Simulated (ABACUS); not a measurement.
# Hf (Im-3m) in ABACUS: equation of state

How stiff is Hf in PBE, and what volume does it want? The cell is scaled to several volumes.

Program: ABACUS 3.10.1. These are calculated values, not measurements. Logs are shortened: lines on timing, memory, paths and dates and some standing lists are left out, and cuts for length are marked.

## (1) The crystal as given

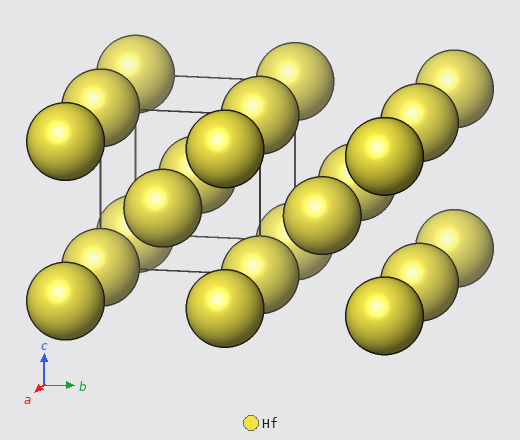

The structure, seen slightly off an axis (hafnium yellow).

This isn't the form of Hf at room conditions, which is hcp.

## (2) Equation of state, PBE, 22.11 Å³/atom (volume scaled by 0.94)

Contents of INPUT:

```
INPUT_PARAMETERS
suffix              Hf
calculation         scf
basis_type          pw
pseudo_dir          ./
symmetry            1
dft_functional      pbe
ecutwfc             58
pseudo_rcut         10
nspin               1
nbands              10
ks_solver           dav
smearing_method     fd
smearing_sigma      0.00367493
scf_thr             1e-08
scf_nmax            100
mixing_type         broyden
mixing_beta         0.7
cal_force           1
cal_stress          1
kpar                4
```

Contents of STRU:

```
ATOMIC_SPECIES
Hf 178.4900 Hf.upf

LATTICE_CONSTANT
1.8897261246

LATTICE_VECTORS
-1.7681529262 1.7681529262 1.7681529262
1.7681529262 -1.7681529262 1.7681529262
1.7681529262 1.7681529262 -1.7681529262

ATOMIC_POSITIONS
Direct

Hf
0.0
1
0.0000000000 0.0000000000 0.0000000000 1 1 1
```

Contents of KPT:

```
K_POINTS
0
Gamma
10 10 10 0 0 0
```

Potentials or basis: PseudoDojo NC SR 0.4.1 PBE standard, plane waves.

On the command line:

```console
OMP_NUM_THREADS=1 mpirun -np 4 abacus > log
```

running log:

```text
ABACUS v3.10.1

               Atomic-orbital Based Ab-initio Computation at UStc

 ------------------------------------------------------------------------------------

 READING GENERAL INFORMATION
                           global_out_dir = OUT.Hf/
                           global_in_card = INPUT
                               pseudo_dir = ./
                              orbital_dir =
                                    DSIZE = 4
                                    GSIZE = 1

 READING UNITCELL INFORMATION
                                    ntype = 1
                  lattice constant (Bohr) = 1.88973
              lattice constant (Angstrom) = 1

 READING ATOM TYPE 1
                               atom label = Hf
                      L=0, number of zeta = 1
                      L=1, number of zeta = 1
                      L=2, number of zeta = 1
             number of atom for this type = 1

                        TOTAL ATOM NUMBER = 1
DIRECT COORDINATES
    atom                   x                   y                   z     mag                  vx                  vy                  vz
taud_Hf1            0.0000000000        0.0000000000        0.0000000000  0.0000        0.0000000000        0.0000000000        0.0000000000

                          Volume (Bohr^3) = 149.216
                             Volume (A^3) = 22.1115

 Lattice vectors: (Cartesian coordinate: in unit of a_0)
             -1.76815            +1.76815            +1.76815
             +1.76815            -1.76815            +1.76815
             +1.76815            +1.76815            -1.76815
 Reciprocal vectors: (Cartesian coordinate: in unit of 2 pi/a_0)
                   +0           +0.282781           +0.282781
            +0.282781                  +0           +0.282781
            +0.282781           +0.282781                  +0
 The esolver type has been set to : ksdft_pw

                PAO radial cut off (Bohr) = 10

 Read in pseudopotential file is Hf.upf
                     pseudopotential type = NC
          exchange-correlation functional = PBE
                 nonlocal core correction = 1
                        valence electrons = 12
                                     lmax = 3
                           number of zeta = 4
                     number of projectors = 8
                           L of projector = 0
                           L of projector = 0
                           L of projector = 1
                           L of projector = 1
                           L of projector = 2
                           L of projector = 2
                           L of projector = 3
                           L of projector = 3
     initial pseudo atomic orbital number = 10

 SETUP THE ELECTRONS NUMBER
            electron number of element Hf = 12
      total electron number of element Hf = 12
            AUTOSET number of electrons:  = 12
                           occupied bands = 6
                                   NBANDS = 10
                                   NLOCAL = 9

%%%%%%%%%%%%%%%%%%%%%%%%%%%%%%%%%%%%%%%%%%%%%%%%%%%%%%%%%%%%%%%%%%%%%%%%%%%%%%%%%%%%%%%%%%%%%%%%%%%%%%%%%%
 Warning: the number of valence electrons in pseudopotential > 4 for Hf: [Xe] 4f14 5d2 6s2
 Pseudopotentials with additional electrons can yield (more) accurate outcomes, but may be less efficient.
 If you're confident that your chosen pseudopotential is appropriate, you can safely ignore this warning.
%%%%%%%%%%%%%%%%%%%%%%%%%%%%%%%%%%%%%%%%%%%%%%%%%%%%%%%%%%%%%%%%%%%%%%%%%%%%%%%%%%%%%%%%%%%%%%%%%%%%%%%%%%

 SETUP THE PLANE WAVE BASIS
 energy cutoff for charge/potential (unit:Ry) = 232
            fft grid for charge/potential = [ 30, 30, 30 ]
                        fft grid division = [ 1, 1, 1 ]
        big fft grid for charge/potential = [ 30, 30, 30 ]
                                     nbxx = 27000
                                     nrxx = 27000

 SETUP PLANE WAVES FOR CHARGE/POTENTIAL
                    number of plane waves = 8853
                         number of sticks = 579

 PARALLEL PW FOR CHARGE/POTENTIAL
     PROC   COLUMNS(POT)             PW
        1            579           8853
 --------------- sum -------------------
        1            579           8853
                            number of |g| = 122
                                  max |g| = 20.9509
                                  min |g| = 0

----------- Double Check Mixing Parameters Begin ------------
mixing_type: broyden
mixing_beta: 0.7
mixing_gg0: 1
mixing_gg0_min: 0.1
mixing_ndim: 8
----------- Double Check Mixing Parameters End ------------

 LATTICE VECTORS: (CARTESIAN COORDINATE: IN UNIT OF A0)
             -1.76815            +1.76815            +1.76815
             +1.76815            -1.76815            +1.76815
[... 25 lines left out ...]
 SETUP K-POINTS
                                    nspin = 1
                   Input type of k points = Monkhorst-Pack(Gamma)
                                   nkstot = 1000
                       right hand lattice = 1
(for reciprocal lattice: )
                             BRAVAIS TYPE = 3
                     BRAVAIS LATTICE NAME = 03. Cubic F (face-centered)
                                    ibrav = 3
                       right hand lattice = 1
(for k-lattice: )
                             BRAVAIS TYPE = 3
                     BRAVAIS LATTICE NAME = 03. Cubic F (face-centered)
                                    ibrav = 3
                       right hand lattice = 1
                        ROTATION MATRICES = 48
                               nkstot_ibz = 47
K-POINTS REDUCTION ACCORDING TO SYMMETRY
     IBZ    DIRECT_X    DIRECT_Y    DIRECT_Z  WEIGHT  ibz2bz
       1  0.00000000  0.00000000  0.00000000  0.0010       0
       2 -0.10000000  0.10000000  0.00000000  0.0120       1
       3 -0.20000000  0.20000000  0.00000000  0.0120       2
       4 -0.30000000  0.30000000  0.00000000  0.0120       3
       5 -0.40000000  0.40000000  0.00000000  0.0120       4
       6  0.50000000  0.50000000  0.00000000  0.0060       5
[... 22 lines left out ...]
      29  0.50000000  0.40000000  0.20000000  0.0480     156
      30  0.50000000  0.30000000  0.30000000  0.0240     157
[... 17 further k points ...]

                               nkstot now = 47
[... K-POINTS DIRECT COORDINATES: 47 rows ...]

           k-point number in this process = 12
       minimum distributed K point number = 11
[... stars of the k points ...]

[... K-POINTS CARTESIAN COORDINATES: 12 rows ...]

[... K-POINTS DIRECT COORDINATES: 12 rows ...]

 SETUP PLANE WAVES FOR WAVE FUNCTIONS
     energy cutoff for wavefunc (unit:Ry) = 58
              fft grid for wave functions = [ 30, 30, 30 ]
                    number of plane waves = 1721
                         number of sticks = 197

 PARALLEL PW FOR WAVE FUNCTIONS
     PROC   COLUMNS(POT)             PW
        1            197           1721
 --------------- sum -------------------
        1            197           1721

 SETUP NONLOCAL PSEUDOPOTENTIALS IN PLANE WAVE BASIS
 Hf non-local projectors:
 projector 1 L=0
 projector 2 L=0
 projector 3 L=1
 projector 4 L=1
 projector 5 L=2
 projector 6 L=2
 projector 7 L=3
 projector 8 L=3
      TOTAL NUMBER OF NONLOCAL PROJECTORS = 32

 Init Non-Local PseudoPotential table :
 Init Non-Local-Pseudopotential done.

                                     npwx = 1113

 Make real space PAO into reciprocal space.
       max mesh points in Pseudopotential = 1001
     dq(describe PAO in reciprocal space) = 0.01
                                    max q = 918

 number of pseudo atomic orbitals for Hf is 4
WARNING: norm of atomic wavefunction # 3 of atomic type Hf is 0.999757, renormalized
WARNING: norm of atomic wavefunction # 4 of atomic type Hf is 0.999781, renormalized

 -------------------------------------------
 SELF-CONSISTENT
 -------------------------------------------
                                 init_chg = atomic

 PW ALGORITHM --------------- ION=   1  ELEC=   1--------------------------------
 Notice: Threshold on eigenvalues was too large.
 hsover_error=0.12 > DRHO=0.0140163
 Origin diag ethr = 0.01
 New diag ethr = 0.000116803

 Density error is 0.0153012921836
                          Error Threshold = 0.000116802625521
----------------------------------------------------------
     Energy           Rydberg                 eV
----------------------------------------------------------
 E_KohnSham     -112.8132403356      -1534.9028784082
 E_Harris       -113.4571235546      -1543.6633590321
 E_Fermi        1.0784301303         14.6727946664
----------------------------------------------------------
[... 51 lines left out ...]
 Density error is 4.21964590745e-09
                          Error Threshold = 1.26352106361e-09
----------------------------------------------------------
     Energy           Rydberg                 eV
----------------------------------------------------------
 E_KohnSham     -112.8150544382      -1534.9275605393
 E_KS(sigma->0) -112.8145554170      -1534.9207710082
 E_Harris       -112.8147204418      -1534.9230162857
 E_band         -10.0936231247       -137.3307879599
 E_one_elec     -19.9095202872       -270.8829203524
 E_Hartree      14.0344303462        190.9482208920
 E_xc           -28.5195292624       -388.0281022467
 E_Ewald        -78.4194371924       -1066.9511797700
 E_entropy(-TS) -0.0009980423        -0.0135790622
 E_descf        0.0000000000         0.0000000000
 E_exx          0.0000000000         0.0000000000
 E_Fermi        1.0646371515         14.4851315634
----------------------------------------------------------

 charge density convergence is achieved
 final etot is -1534.9275605 eV
 EFERMI = 14.485131563 eV

 STATE ENERGY(eV) AND OCCUPATIONS    NSPIN == 1
 1/12 kpoint (Cartesian) = 0.0000 0.0000 0.0000 (1061 pws)
       1       -47.0542     0.00200000
       2       -15.2888     0.00200000
       3       -15.2888     0.00200000
       4       -15.2888     0.00200000
       5        7.40012     0.00200000
       6        16.0166    9.96414e-17
       7        16.0166    9.96414e-17
       8        16.0166    9.96414e-17
       9        18.8341    3.36108e-41
      10        18.8341    3.36108e-41
[... 49 lines left out ...]
 6/12 kpoint (Cartesian) = 0.14139 0.14139 0.28278 (1108 pws)
       1       -46.9826      0.0120000
       2       -16.1406      0.0120000
       3       -15.5650      0.0120000
       4       -15.2930      0.0120000
       5        11.0666      0.0120000
       6        13.9651      0.0119996
       7        15.5702    4.51447e-12
       8        18.6688    5.50001e-39
       9        19.6875    7.80403e-48
      10        22.2044    1.07207e-69

[... levels at 6 further k points ...]

------------------------------------------------------------------------------------------
 TOTAL-FORCE (eV/Angstrom)
------------------------------------------------------------------------------------------
                       Hf1         0.0000000000         0.0000000000         0.0000000000
------------------------------------------------------------------------------------------

----------------------------------------------------------------
 TOTAL-STRESS (KBAR)
----------------------------------------------------------------
        11.1764488362        -0.0000000000        -0.0000000000
        -0.0000000000        11.1764488362         0.0000000000
         0.0000000000         0.0000000000        11.1764488362
----------------------------------------------------------------
 TOTAL-PRESSURE: 11.176449 KBAR

 --------------------------------------------
 !FINAL_ETOT_IS -1534.9275605392683701 eV
 --------------------------------------------
```

Wall time 2.8 s (4 MPI ranks of Intel Xeon Platinum 8488C (Sapphire Rapids), shared host); peak memory 0.24 GiB.

Results:

* Free energy: -1534.9276 eV
* Pressure: 1.1 GPa
* Band gap on the k mesh: none (metal or under the smearing width)

## (3) Equation of state, PBE, 22.58 Å³/atom (volume scaled by 0.96)

INPUT is that of step 2.

Contents of STRU:

```
ATOMIC_SPECIES
Hf 178.4900 Hf.upf

LATTICE_CONSTANT
1.8897261246

LATTICE_VECTORS
-1.7806051177 1.7806051177 1.7806051177
1.7806051177 -1.7806051177 1.7806051177
1.7806051177 1.7806051177 -1.7806051177

ATOMIC_POSITIONS
Direct

Hf
0.0
1
0.0000000000 0.0000000000 0.0000000000 1 1 1
```

KPT is that of step 2.

Potentials or basis: PseudoDojo NC SR 0.4.1 PBE standard, plane waves.

On the command line:

```console
OMP_NUM_THREADS=1 mpirun -np 4 abacus > log
```

Run time: 2.7 s. Hardware: 4 MPI ranks of Intel Xeon Platinum 8488C (Sapphire Rapids), shared host; peak memory 0.24 GiB.

Results (log left out):

| Property | Result |
| --- | --- |
| Free energy | -1534.9276 eV |
| Pressure | -1.0 GPa |
| Band gap on the k mesh | none (metal or under the smearing width) |

## (4) Equation of state, PBE, 23.05 Å³/atom (volume scaled by 0.98)

INPUT is that of step 3.

Contents of STRU:

```
ATOMIC_SPECIES
Hf 178.4900 Hf.upf

LATTICE_CONSTANT
1.8897261246

LATTICE_VECTORS
-1.7928855410 1.7928855410 1.7928855410
1.7928855410 -1.7928855410 1.7928855410
1.7928855410 1.7928855410 -1.7928855410

ATOMIC_POSITIONS
Direct

Hf
0.0
1
0.0000000000 0.0000000000 0.0000000000 1 1 1
```

KPT is that of step 3.

On the command line:

```console
OMP_NUM_THREADS=1 mpirun -np 4 abacus > log
```

Wall time 2.6 s (4 MPI ranks of Intel Xeon Platinum 8488C (Sapphire Rapids), shared host); peak memory 0.24 GiB.

It converged, with:

- Free energy: -1534.9215 eV
- Pressure: -3.0 GPa
- Band gap on the k mesh: none (metal or under the smearing width)

## (5) Equation of state, PBE, 23.52 Å³/atom

INPUT is that of step 4.

Contents of STRU:

```
ATOMIC_SPECIES
Hf 178.4900 Hf.upf

LATTICE_CONSTANT
1.8897261246

LATTICE_VECTORS
-1.8050000000 1.8050000000 1.8050000000
1.8050000000 -1.8050000000 1.8050000000
1.8050000000 1.8050000000 -1.8050000000

ATOMIC_POSITIONS
Direct

Hf
0.0
1
0.0000000000 0.0000000000 0.0000000000 1 1 1
```

KPT is that of step 4.

On the command line:

```console
OMP_NUM_THREADS=1 mpirun -np 4 abacus > log
```

Run time: 3.6 s. Hardware: 4 MPI ranks of Intel Xeon Platinum 8488C (Sapphire Rapids), shared host; peak memory 0.24 GiB.

Results (log left out):

| Quantity | Value |
| --- | --- |
| Free energy | -1534.9099 eV |
| Pressure | -4.8 GPa |
| Band gap on the k mesh | none (metal or under the smearing width) |

## (6) Equation of state, PBE, 23.99 Å³/atom (volume scaled by 1.02)

INPUT is that of step 5.

Contents of STRU:

```
ATOMIC_SPECIES
Hf 178.4900 Hf.upf

LATTICE_CONSTANT
1.8897261246

LATTICE_VECTORS
-1.8169539908 1.8169539908 1.8169539908
1.8169539908 -1.8169539908 1.8169539908
1.8169539908 1.8169539908 -1.8169539908

ATOMIC_POSITIONS
Direct

Hf
0.0
1
0.0000000000 0.0000000000 0.0000000000 1 1 1
```

KPT is that of step 5.

Potentials or basis: PseudoDojo NC SR 0.4.1 PBE standard, plane waves.

On the command line:

```console
OMP_NUM_THREADS=1 mpirun -np 4 abacus > log
```

It took 2.8 s on 4 MPI ranks of Intel Xeon Platinum 8488C (Sapphire Rapids), shared host; peak memory 0.24 GiB.

It converged, with:

```
Free energy            : -1534.8933 eV
Pressure               : -6.5 GPa
Band gap on the k mesh : none (metal or under the smearing width)
```

## (7) Equation of state, PBE, 24.46 Å³/atom (volume scaled by 1.04)

INPUT is that of step 6.

Contents of STRU:

```
ATOMIC_SPECIES
Hf 178.4900 Hf.upf

LATTICE_CONSTANT
1.8897261246

LATTICE_VECTORS
-1.8287527239 1.8287527239 1.8287527239
1.8287527239 -1.8287527239 1.8287527239
1.8287527239 1.8287527239 -1.8287527239

ATOMIC_POSITIONS
Direct

Hf
0.0
1
0.0000000000 0.0000000000 0.0000000000 1 1 1
```

KPT is that of step 6.

On the command line:

```console
OMP_NUM_THREADS=1 mpirun -np 4 abacus > log
```

It took 3 s on 4 MPI ranks of Intel Xeon Platinum 8488C (Sapphire Rapids), shared host; peak memory 0.24 GiB.

Results (log left out):

| Item | Value |
| --- | --- |
| Free energy | -1534.8721 eV |
| Pressure | -8.0 GPa |
| Band gap on the k mesh | none (metal or under the smearing width) |

## (8) Equation of state, PBE, 24.93 Å³/atom (volume scaled by 1.06)

INPUT is that of step 7.

Contents of STRU:

```
ATOMIC_SPECIES
Hf 178.4900 Hf.upf

LATTICE_CONSTANT
1.8897261246

LATTICE_VECTORS
-1.8404011445 1.8404011445 1.8404011445
1.8404011445 -1.8404011445 1.8404011445
1.8404011445 1.8404011445 -1.8404011445

ATOMIC_POSITIONS
Direct

Hf
0.0
1
0.0000000000 0.0000000000 0.0000000000 1 1 1
```

KPT is that of step 7.

On the command line:

```console
OMP_NUM_THREADS=1 mpirun -np 4 abacus > log
```

It took 3.8 s on 4 MPI ranks of Intel Xeon Platinum 8488C (Sapphire Rapids), shared host; peak memory 0.24 GiB.

The run converged. Its results:

- Free energy: -1534.8467 eV
- Pressure: -9.3 GPa
- Band gap on the k mesh: none (metal or under the smearing width)

## (9) Equation of state, PBE

Potentials or basis: PseudoDojo NC SR 0.4.1 PBE standard, plane waves.

This step only gathers the single runs of the series.

Results:

```yaml
Equilibrium_volume: 22.35 Å³/atom
Bulk_modulus: 104 GPa
Pressure_derivative_of_the_bulk_modulus: 3.6
```

Energy against volume, from the lowest point:
```csv
volume (Å³/atom),energy (meV/atom)
22.112,0.03
22.582,0.00
23.052,6.07
23.523,17.69
23.993,34.33
24.464,55.53
24.934,80.88
```

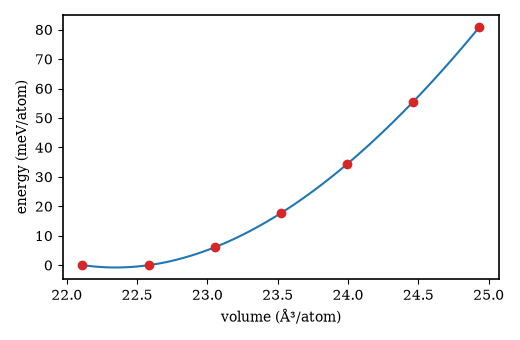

Energy against volume with the fitted curve.
